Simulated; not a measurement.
```
Ge
1.0
     2.97611    0.00000    0.00000
     0.00000    5.18938    0.00000
     0.00000    0.00000    4.72760
Ge
4
Direct
  0.00000 0.66655 0.75000
  0.50000 0.16655 0.75000
  0.00000 0.33345 0.25000
  0.50000 0.83345 0.25000
```

Space group Cmcm; a cell that goes back to a database of computed crystals (as listed there, or changed since), not necessarily the ambient phase; computed pressure about 2 GPa in this cell.

Theory: Kohn-Sham DFT of a periodic cell, PBE0, built-in PAW.

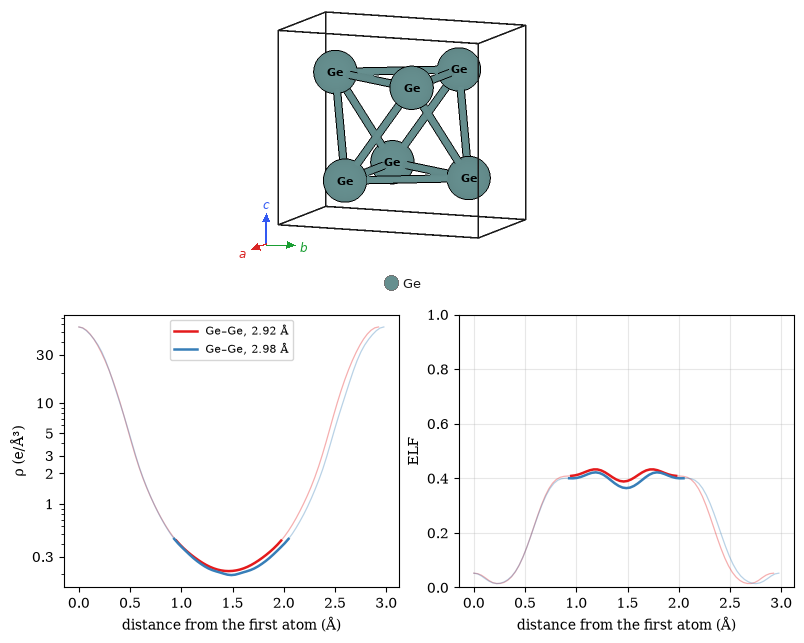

Ge. Valence pseudo-density and electron localisation function along straight lines between neighbouring atoms. Thin, pale parts lie inside the atomic spheres. The structure is drawn too.

In a PAW calculation such maps are meaningful between the atoms, not at the nuclei.

What can be read from the curves?

Ge–Ge (2.92 Å): ρ is about 0.22 e/Å³ halfway; the ELF is about 0.40 at the midpoint.
Ge–Ge (2.98 Å): the density is about 0.2 e/Å³ at the midpoint; the ELF is about 0.35 at the midpoint.

Time and hardware: the PBE0 single point behind this (2 atoms in its input) took 29 s on one NVIDIA H100 GPU, with 2 threads of AMD EPYC 7R13 (Zen 3). The host was shared with other jobs. The program was a development build.
